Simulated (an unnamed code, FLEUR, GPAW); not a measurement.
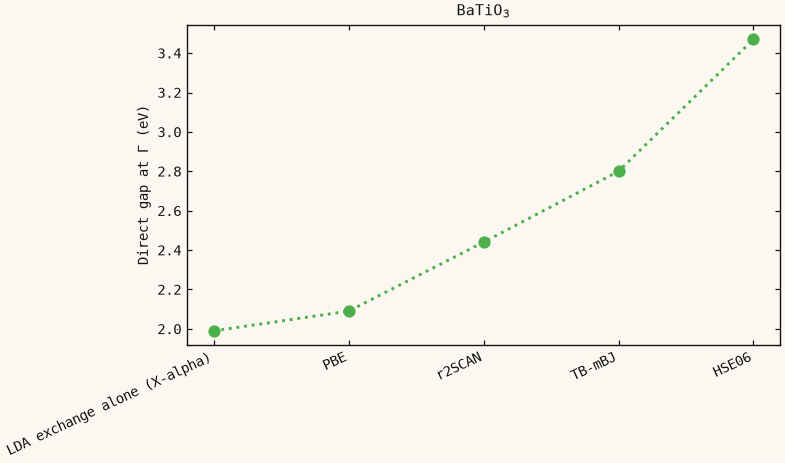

Direct gap at Γ, by several methods on one cell of BaTiO₃, space group P4mm (No. 99), 5 atoms in the cell; a = 4.000 Å, c = 4.018 Å (tetragonal axes). All runs are without spin-orbit coupling and carry no moments. The smallest gap is indirect or lies off these points.

| method | program | Γ (eV) |
| --- | --- | --- |
| LDA exchange alone (X-alpha) | FLEUR | 1.99 |
| PBE | unnamed code | 2.09 |
| r2SCAN | unnamed code | 2.44 |
| TB-mBJ | GPAW | 2.80 |
| HSE06 | unnamed code | 3.47 |

**What does PBE0 give? It was run as: PBE0, unnamed-code PAW, 6×6×6 k mesh, 420 eV cutoff, Fermi-Dirac smearing of 0.05 eV (unnamed code).**

PBE0 keeps the long-range exact exchange that HSE06 screens off, so it lies above HSE06, here by 0.73 eV at Γ. PBE0 gives 4.20 eV at Γ, which is +2.11 eV from PBE at Γ.

**How do the methods rank at Γ?**

From low to high: LDA exchange alone (X-alpha) 1.99, PBE 2.09, r2SCAN 2.44, TB-mBJ 2.80, HSE06 3.47, PBE0 4.20 eV. Too close to rank are LDA exchange alone (X-alpha) against PBE (different programs, potentials, meshes and cutoffs).

Settings. LDA exchange alone (X-alpha): all-electron, 7×7×7 k mesh, Fermi-Dirac smearing of 0.05 eV (FLEUR). PBE: unnamed-code PAW, 9×9×9 k mesh, 420 eV cutoff, Fermi-Dirac smearing of 0.05 eV (unnamed code). r2SCAN: unnamed-code PAW, 7×7×7 k mesh, 500 eV cutoff, Fermi-Dirac smearing of 0.05 eV (unnamed code). TB-mBJ: GPAW PAW data sets for LDA (gpaw-data 1.2.1), 4×4×4 k mesh, 800 eV cutoff, Fermi-Dirac smearing of 0.05 eV (GPAW). HSE06: unnamed-code PAW, 4×4×4 k mesh, 420 eV cutoff, Fermi-Dirac smearing of 0.05 eV (unnamed code).

These are six of the 27 methods that were run on this cell. The runs come from different programs and meshes, which adds differences of its own. r2SCAN, TB-mBJ, HSE06 and PBE0: the PAW data sets were made with another functional. LDA, GGA and most meta-GGA functionals understate gaps. TB-mBJ: the k mesh is coarse. TB-mBJ: this is a model potential built to give gaps, with no total energy. Over all k points computed the smallest gap is 1.74 eV in LDA exchange alone (X-alpha), 1.90 eV in PBE, 2.19 eV in r2SCAN, 2.53 eV in TB-mBJ, 3.24 eV in HSE06 and 3.99 eV in PBE0, and such a mesh can miss a smaller one.

Wall-clock times with 5 atoms in the input: PBE single point in the unnamed code, 5.4 s on 2 threads; r2SCAN band structure in the unnamed code, 35 s on 2 threads; HSE06 single point in the unnamed code, 38 s on 2 threads; PBE0 band structure in the unnamed code, 2.1 min on one NVIDIA H100 GPU, with 2 threads. They ran on 2 threads of various AMD EPYC, Arm Neoverse and Intel Xeon processors, plus one NVIDIA H100 GPU for one of the runs. This isn't a like-for-like benchmark. The hosts were shared with other jobs. The unnamed code was a development build.
